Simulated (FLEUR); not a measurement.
# A series of single points on TiNi

System: TiNi (2 atoms in the cell).
Method: Kohn-Sham DFT of a periodic cell, LDA, all-electron, spin-polarised (FLEUR MaX-R8.1 (later development tree)).

The 5 runs differ only in the geometry, by an even scaling of the cell at fixed fractional positions. The structure derives from a Materials Project entry.

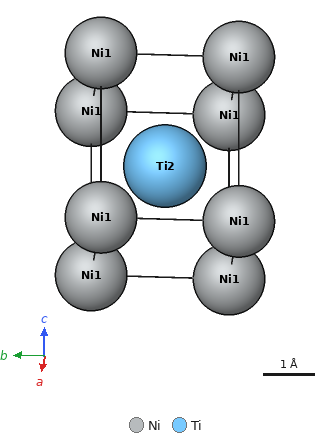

Figure 1. The structure of run 3 (spheres-only view of the cell of the calculation, seen at an oblique angle; atoms are numbered from 1 in the order of the input). An atom can appear more than once, as a periodic image.

## Input of run 3
```
<?xml version="1.0" encoding="UTF-8" standalone="no"?>
<fleurInput fleurInputVersion="0.39">
   <comment>
      TiNi                                                                                                
   </comment>
   <calculationSetup>
      <cutoffs Kmax="4.38" Gmax="13.6" GmaxXC="13.6" numbands="0"/>
      <scfLoop itmax="60" minDistance="0.00001" maxIterBroyd="15" imix="Anderson" alpha="0.05" precondParam="0.0" spinf="2.0" sdNocoIR="T"/>
      <coreElectrons ctail="T" frcor="F" kcrel="0" coretail_lmax="0"/>
      <xcFunctional name="vwn" relativisticCorrections="F"/>
      <magnetism jspins="2"/>
      <soc l_soc="F" theta="0.0" phi="0.0" spav="F"/>
      <expertModes spex="0" secvar="F"/>
      <geometryOptimization l_f="F" forcealpha="1.0" forcemix="BFGS" epsdisp="0.00001" epsforce="0.00001"/>
      <ldaU l_linMix="F" mixParam="0.05" spinf="1.0"/>
   </calculationSetup>
   <cell>
      <bzIntegration valenceElectrons="30.0" mode="hist" fermiSmearingEnergy="0.00183747">
         <kPointListSelection listName="default-1"/>
         <!-- k-points included here -->
         <xi:include xmlns:xi="http://www.w3.org/2001/XInclude" href="kpts.xml"> </xi:include>
      </bzIntegration>
      <!-- symmetry operations included here -->
      <xi:include xmlns:xi="http://www.w3.org/2001/XInclude" href="sym.xml"> </xi:include>
      <bulkLattice scale="1.0000000000">
         <bravaisMatrix>
            <row-1>    5.1699184008590535     0.0000000000000000     0.0000000000000000</row-1>
            <row-2>    0.0000000000000000     5.1699184008590535     0.0000000000000000</row-2>
            <row-3>    0.0000000000000000     0.0000000000000000     6.7678840399036853</row-3>
         </bravaisMatrix>
      </bulkLattice>
   </cell>
   <atomSpecies>
      <species name="Nickel (Ni1.000" element="Ni" atomicNumber="28">
         <mtSphere radius="2.24" gridPoints="763" logIncrement="0.016"/>
         <atomicCutoffs lmax="9" lnonsphr="9"/>
         <electronConfig flipSpins="F">
            <coreConfig>(1s1/2) (2s1/2) (2p1/2) (2p3/2)</coreConfig>
            <valenceConfig>(3s1/2) (3p1/2) (3p3/2) (4s1/2) (3d3/2) (3d5/2)</valenceConfig>
            <stateOccupation state="(3d3/2)" spinUp="1.6" spinDown="1.6"/>
            <stateOccupation state="(3d5/2)" spinUp="2.9" spinDown="1.9"/>
         </electronConfig>
         <energyParameters s="4" p="4" d="3" f="4"/>
         <lo type="SCLO" l="0" n="3" eDeriv="0"/>
         <lo type="SCLO" l="1" n="3" eDeriv="0"/>
         <lo type="SCLO" l="1" n="3" eDeriv="1"/>
         <lo type="SCLO" l="2" n="3" eDeriv="2"/>
         <lo type="SCLO" l="3" n="4" eDeriv="2"/>
      </species>
      <species name="Titanium (1.001" element="Ti" atomicNumber="22">
         <mtSphere radius="2.24" gridPoints="763" logIncrement="0.016"/>
         <atomicCutoffs lmax="9" lnonsphr="9"/>
         <electronConfig flipSpins="F">
            <coreConfig>(1s1/2) (2s1/2) (2p1/2) (2p3/2)</coreConfig>
            <valenceConfig>(3s1/2) (3p1/2) (3p3/2) (4s1/2) (3d3/2) (3d5/2)</valenceConfig>
            <stateOccupation state="(3d3/2)" spinUp="0.4" spinDown="0.4"/>
            <stateOccupation state="(3d5/2)" spinUp="1.1005" spinDown="0.0995"/>
         </electronConfig>
         <energyParameters s="4" p="4" d="3" f="4"/>
         <lo type="SCLO" l="0" n="3" eDeriv="0"/>
         <lo type="SCLO" l="1" n="3" eDeriv="0"/>
         <lo type="SCLO" l="1" n="3" eDeriv="1"/>
         <lo type="SCLO" l="2" n="3" eDeriv="2"/>
         <lo type="SCLO" l="3" n="4" eDeriv="2"/>
      </species>
   </atomSpecies>
   <atomGroups>
      <atomGroup species="Nickel (Ni1.000">
         <relPos label="                   1">.0000000000 .0000000000 .0000000000</relPos>
         <force calculate="T" relaxXYZ="TTT"/>
      </atomGroup>
      <atomGroup species="Titanium (1.001">
         <relPos label="                   2">1.000/2.000 1.000/2.000 1.000/2.000</relPos>
         <force calculate="T" relaxXYZ="TTT"/>
      </atomGroup>
   </atomGroups>
   <output dos="F" band="F" slice="F">
      <checks vchk="F" cdinf="F"/>
      <bandDOS minEnergy="-.5*Htr" maxEnergy="0.5*Htr" sigma="0.015" storeEVData="T"/>
      <vacuumDOS vacdos="F" integ="F" star="F" nstars="0" locx1="0.0" locy1="0.0" locx2="0.0" locy2="0.0" nstm="0" tworkf="0.0"/>
      <unfoldingBand unfoldBand="F" supercellX="1" supercellY="1" supercellZ="1"/>
      <plotting iplot="0" polar="F">
         <plot TwoD="T" vec1="  1.0  0.0  0.0" vec2="  0.0  1.0  0.0" vec3="  0.0  0.0  1.0" zero="  0.0  0.0  0.0" file="plot"/>
      </plotting>
      <chargeDensitySlicing numkpt="0" minEigenval="0.0" maxEigenval="0.0" nnne="0" pallst="F"/>
      <specialOutput eonly="F"/>
      <moessbauerParams electricFieldGradient="T" isomerShift="T" coreHyperfine="T" valenceHyperfine="T"/>
      <magneticCircularDichroism mcd="F" energyLo="-10.0" energyUp="0.0"/>
   </output>
  <!-- We include the file relax.xml here to enable relaxations (see documentation) -->
  <xi:include xmlns:xi="http://www.w3.org/2001/XInclude" href="relax.xml"> <xi:fallback/> </xi:include>
</fleurInput>
```

Command:
```bash
inpgen -f crystal.txt -profile fastHighL; fleur_MPI
```

Lattice vectors (Å) and fractional positions of run 3:
```
   2.735803    0.000000    0.000000
   0.000000    2.735803    0.000000
   0.000000    0.000000    3.581410
Ni  0.000000  0.000000  0.000000
Ti  0.500000  0.500000  0.500000
```

Run 4 has the same physical settings and fractional positions; its lattice vectors (Å) are:
```
   2.771805    0.000000    0.000000
   0.000000    2.771805    0.000000
   0.000000    0.000000    3.628539
```

## Results, with one run withheld

```tsv
run	volume per atom (Å³)	free energy per atom, from the lowest run given (meV)
1	12.599	0.00
2	12.867	6.94
3	13.403	37.41
4	13.939	?
5	14.207	115.97
```

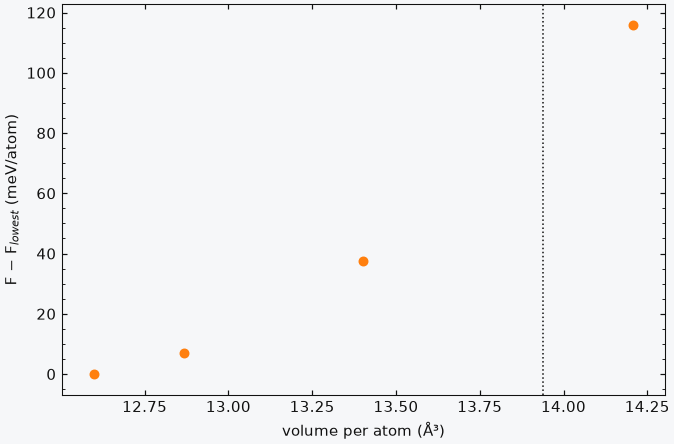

Figure 2. Free energy per atom of the runs given; the dotted line marks run 4.

Estimate the energy of run 4 from the others.

A quadratic polynomial in V^(−2/3) (the Birch–Murnaghan form), fitted to the 4 runs given, misses them by at most 0.06 meV per atom. With x = V^(−2/3) − 0.17863 Å⁻², it reads F = 26.382 − 7185.7 x + 4.6648e+05 x² (meV per atom). At run 4 it gives 85.97 meV per atom, and the run itself gives 86.00. The fit has no minimum inside this range.

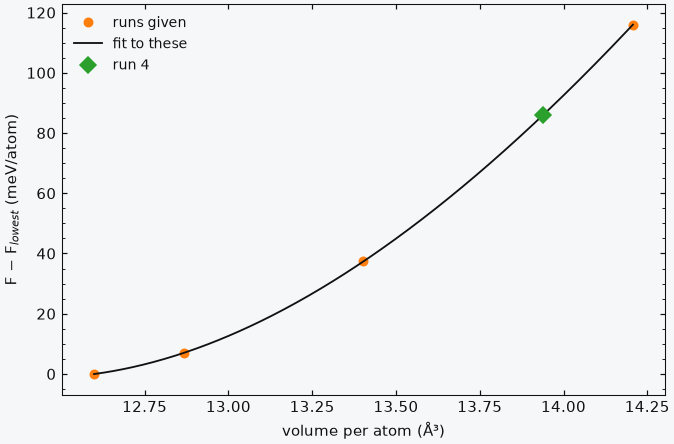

Figure 3. The fit and the withheld run.

## Output (run 4)
```
Welcome to FLEUR        (www.flapw.de)
      MaX-Release 8.1          (www.max-centre.eu)

 ========== k-point set info ==========
 Selected k-point list: default-1
 k-point list type: mesh
 10 x 10 x 8
 Number of k points: 105

 ------------Calculation Setup---------------------------
 Number of MPI-tasks      :            1
 Number of PE/node        :            1
 Number of OMP-threads    :            1
 Most efficient MPI parallelization for:
           1           3           5           7          15          21          35         105
 Additional eigenvalue parallelization possible
 Number of basis functions:          352
 Approximate size of matrices (H+S) per k-point:         0.002 GB
 --------------------------------------------------------

 Iteration:     1   Distance:      23.70531859 me/bohr^3

 Iteration:     2   Distance:      19.44783218 me/bohr^3

 Iteration:     3   Distance:      14.95032952 me/bohr^3

 Iteration:     4   Distance:      25.44948254 me/bohr^3

 Iteration:     5   Distance:       8.73530621 me/bohr^3

 Iteration:     6   Distance:       8.38400231 me/bohr^3

 Iteration:     7   Distance:       9.09428572 me/bohr^3

 Iteration:     8   Distance:      10.76138993 me/bohr^3

 Iteration:     9   Distance:       3.54637353 me/bohr^3

 Iteration:    10   Distance:       2.66104220 me/bohr^3

 Iteration:    11   Distance:       2.66831953 me/bohr^3

 Iteration:    12   Distance:       3.00130557 me/bohr^3

 Iteration:    13   Distance:       1.57666998 me/bohr^3

 Iteration:    14   Distance:       1.13794501 me/bohr^3

 Iteration:    15   Distance:       1.16537940 me/bohr^3

 Iteration:    16   Distance:       0.37850842 me/bohr^3

 Iteration:    17   Distance:       0.37464344 me/bohr^3

 Iteration:    18   Distance:       0.31954358 me/bohr^3

 Iteration:    19   Distance:       0.23476095 me/bohr^3

 Iteration:    20   Distance:       0.22959240 me/bohr^3

 Iteration:    21   Distance:       0.08632538 me/bohr^3

 Iteration:    22   Distance:       0.11914639 me/bohr^3

 Iteration:    23   Distance:       0.05827606 me/bohr^3

 Iteration:    24   Distance:       0.03843000 me/bohr^3

 Iteration:    25   Distance:       0.01674459 me/bohr^3

 Iteration:    26   Distance:       0.00787200 me/bohr^3

 Iteration:    27   Distance:       0.00711961 me/bohr^3

 Iteration:    28   Distance:       0.00405203 me/bohr^3

 Iteration:    29   Distance:       0.00402019 me/bohr^3

 Iteration:    30   Distance:       0.00316126 me/bohr^3

 Iteration:    31   Distance:       0.00307935 me/bohr^3

 Iteration:    32   Distance:       0.00123981 me/bohr^3

 Iteration:    33   Distance:       0.00064359 me/bohr^3

 Iteration:    34   Distance:       0.00030176 me/bohr^3

 Iteration:    35   Distance:       0.00047925 me/bohr^3

 Iteration:    36   Distance:       0.00028779 me/bohr^3

 Iteration:    37   Distance:       0.00007896 me/bohr^3

 Iteration:    38   Distance:       0.00006913 me/bohr^3

 Iteration:    39   Distance:       0.00013502 me/bohr^3

 Iteration:    40   Distance:       0.00002323 me/bohr^3

 Iteration:    41   Distance:       0.00000593 me/bohr^3

 ********************************************************************
 Run finished successfully
 Stop message:
   all done
 ********************************************************************
```

Timing: 5 timed runs behind this (LDA equation of state; inputs of 2 atoms) took 4.4 to 5.6 min of wall time each (median 5.2 min), on one thread of Arm Neoverse V1. The hosts were shared with other jobs.
